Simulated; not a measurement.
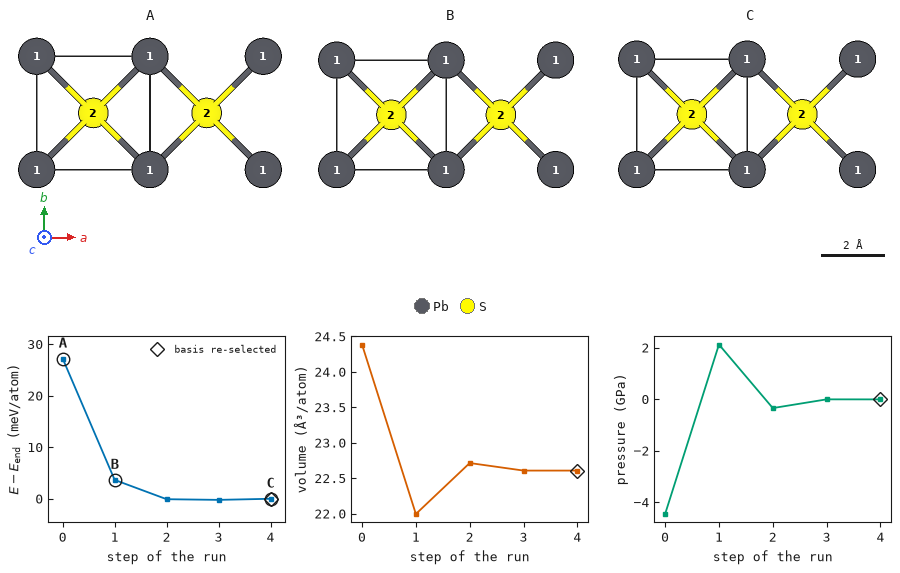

Frames of a relaxation of crystalline PbS (set up in Pm-3m), marked on the history of the run. A ball-and-stick model of the cell of the calculation, repeated 2 × 1 × 1 with one cell outlined, seen along the c axis.

The run lets cell and atoms move.

The calculation used Kohn-Sham DFT of a periodic cell, HSEsol, built-in PAW.

Input file:
```yaml
crystal:
  lattice:
    - [3.653659, 0.0, 0.0]
    - [0.0, 3.653659, 0.0]
    - [0.0, 0.0, 3.653659]
  atoms:
    - { symbol: Pb, position: [0.0, 0.0, 0.0] }
    - { symbol: S, position: [0.5, 0.5, 0.5] }
hamiltonian:
  xc:
    exchange: hjs_pbesol
    correlation: pbesol
    exx: { coeff: 0.25, omega: 0.207 }
  pseudopotentials: { kind: paw }
kpoints:
  mp_grid: { grid: [4, 4, 4] }
scf:
  occupations: { method: fermi_dirac, width: 0.05 }
output:
  forces: true
  stress: true
  eigenvalues: true
relax:
  f_tol: 0.01
  max_steps: 40
  cell: { stress_tol: 0.05 }
```

Describe the path.

Answer. The atoms keep their places relative to the cell (all moves are under 0.005 Å). The volume changes by −7.3 %, with a = b = c 3.654 → 3.563 Å (−2.5 %). Near-neighbour distances that change, for instance: Pb1–S2 3.164 → 3.085 Å. The space group stays Pm-3m (No. 221). The energy falls by 27.2 meV per atom in 3 accepted moves (4 points after the start). All forces vanish by symmetry, so only the cell relaxes. The pressure goes from −4.45 to −0.01 GPa. At 1 point the geometry stayed and the basis and grid were re-selected for the new cell (energy shift of 0.2 meV per atom at most each time). Energy changes below include the shifts from bases selected anew. From step 0 to 1: volume −9.8 %, energy −23.5 meV per atom. From step 1 to 4: volume +2.8 %, energy −3.7 meV per atom.

Limits of the set-up: the k-point mesh may be coarse for a cell with partly filled bands.

Cost: a run of the HSEsol cell relaxation behind this (2 atoms in its input) took 38 s (wall time) on 2 threads of Arm Neoverse V1, with a peak memory of 0.71 GiB. The command was `dft run input.yaml --threads 2 --pin off --max-ram 5632MiB --backend cpu --events-out ev --progress --plain --runs-dir out`. The host was shared, so the time is rough. The program was a development build.
